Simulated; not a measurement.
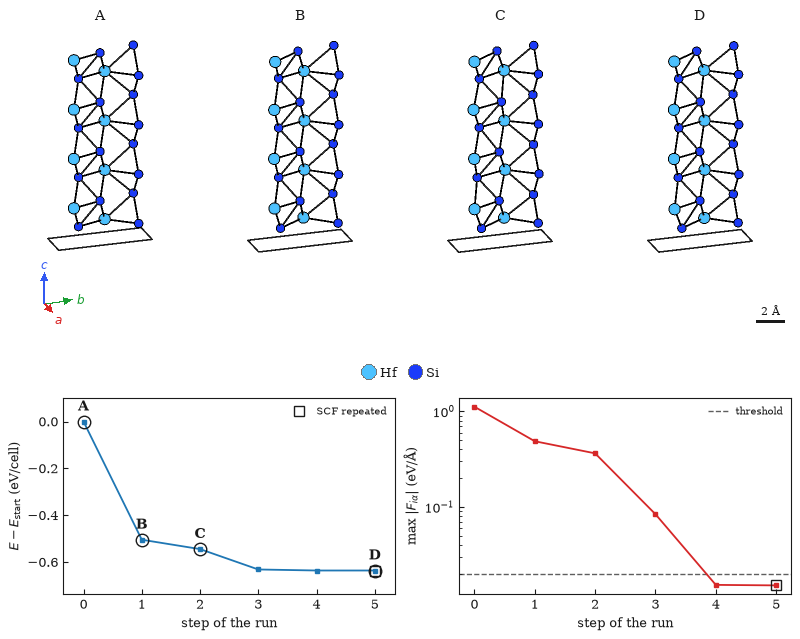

Frames of a relaxation of a slab of composition HfSi2 (cut from the Cmcm phase), marked on the history of the run. Style: ball-and-stick. Shown: the cell of the calculation, outlined in the plane, without the vacuum (origin shifted), slightly off an axis.

Case: (0 0 1) slab, atoms relaxed. The slab is the (0 0 1) face of HfSi2.

These are results of DFT PBE, scalar-relativistic, plane waves, PAW, not measurements.

Input
```yaml
crystal:
  lattice:
    - [3.6821236449, 0.0, 0.0]
    - [-1.8410618225, 7.2974624633, 0.0]
    - [0.0, 0.0, 27.8071161769]
  atoms:
    - { symbol: Hf, position: [0.1054784004, 0.2109568008, 0.2697151316] }
    - { symbol: Si, position: [0.7496862515, 0.499372503, 0.2697151316] }
    - { symbol: Si, position: [0.4457603518, 0.8915207035, 0.2697151316] }
    - { symbol: Hf, position: [0.8945215996, 0.7890431992, 0.3355108083] }
    - { symbol: Si, position: [0.2503137485, 0.500627497, 0.3355108083] }
    - { symbol: Si, position: [0.5542396482, 0.1084792965, 0.3355108083] }
    - { symbol: Hf, position: [0.1054784004, 0.2109568008, 0.401306485] }
    - { symbol: Si, position: [0.7496862515, 0.499372503, 0.401306485] }
    - { symbol: Si, position: [0.4457603518, 0.8915207035, 0.401306485] }
    - { symbol: Hf, position: [0.8945215996, 0.7890431992, 0.4671021617] }
    - { symbol: Si, position: [0.2503137485, 0.500627497, 0.4671021617] }
    - { symbol: Si, position: [0.5542396482, 0.1084792965, 0.4671021617] }
    - { symbol: Hf, position: [0.1054784004, 0.2109568008, 0.5328978383] }
    - { symbol: Si, position: [0.7496862515, 0.499372503, 0.5328978383] }
    - { symbol: Si, position: [0.4457603518, 0.8915207035, 0.5328978383] }
    - { symbol: Hf, position: [0.8945215996, 0.7890431992, 0.598693515] }
    - { symbol: Si, position: [0.2503137485, 0.500627497, 0.598693515] }
    - { symbol: Si, position: [0.5542396482, 0.1084792965, 0.598693515] }
    - { symbol: Hf, position: [0.1054784004, 0.2109568008, 0.6644891917] }
    - { symbol: Si, position: [0.7496862515, 0.499372503, 0.6644891917] }
    - { symbol: Si, position: [0.4457603518, 0.8915207035, 0.6644891917] }
    - { symbol: Hf, position: [0.8945215996, 0.7890431992, 0.7302848684] }
    - { symbol: Si, position: [0.2503137485, 0.500627497, 0.7302848684] }
    - { symbol: Si, position: [0.5542396482, 0.1084792965, 0.7302848684] }
basis:
  ecutwfc: 420
kpoints:
  mp_grid: { grid: [10, 5, 1] }
hamiltonian:
  xc: pbe
scf:
  occupations: { method: gaussian, width: 0.1 }
output:
  forces: true
  eigenvalues: true
  write_density: true
  write_potential: true
  elf: true
  volumetric_format: npy
relax:
  adjacent_minimum: "off"
  f_tol: 0.02
  max_steps: 60
efield:
  axis: 3
  dipole_correction: true
  ramp_width: 0.04
```

Command:
```bash
dft run input.yaml --threads 4 --pin off --max-ram 8192MiB --backend cpu --events-out ev --progress --plain --runs-dir out
```

> What happens along the run?

The largest moves relative to the structure's centre, 0.28 Å, are those of Si3 and Si24. Si24 goes at 61° to the normal (+c side). Largest moves by element: Si 0.28 Å, Hf 0.10 Å. The cell doesn't change. Near-neighbour distances that change, for instance: Hf1–Si3 2.970 → 2.769 Å, Hf19–Hf22 3.581 → 3.428 Å, Hf19–Si24 2.701 → 2.805 Å, Si20–Si23 2.596 → 2.502 Å. Among the angles between lasting bonds that change: Hf1–Si3–Hf1 76.6° → 83.3°, Si20–Si23–Si20 90.4° → 94.8°, Hf4–Si3–Hf4 85.9° → 82.0°. Over 4 accepted moves (5 points after the start) the energy falls by 0.636 eV per cell of the calculation. The largest force component goes from 1.1 to 0.015 eV/Å. 1 step only repeated the SCF at the same geometry. Cost: 26 min on 4 threads of Arm Neoverse N1 (shared host), peak memory 4 GiB. From step 0 to 1: Si atoms move most (0.19 Å), energy −0.504 eV per cell of the calculation. From step 1 to 2: Si atoms move most (0.11 Å), energy −40.0 meV per cell of the calculation. From step 2 to 5: Si atoms move most (0.08 Å), energy −91.4 meV per cell of the calculation.

```json
{"step": "0", "E − E(0), meV/atom": "0.00", "largest force component, eV/Å": "1.1212", "note": ""}
{"step": "1", "E − E(0), meV/atom": "-21.01", "largest force component, eV/Å": "0.4878", "note": ""}
{"step": "2", "E − E(0), meV/atom": "-22.68", "largest force component, eV/Å": "0.3643", "note": ""}
{"step": "3", "E − E(0), meV/atom": "-26.31", "largest force component, eV/Å": "0.0841", "note": ""}
{"step": "4", "E − E(0), meV/atom": "-26.49", "largest force component, eV/Å": "0.0153", "note": ""}
{"step": "5", "E − E(0), meV/atom": "-26.49", "largest force component, eV/Å": "0.0151", "note": "same geometry, SCF repeated"}
```
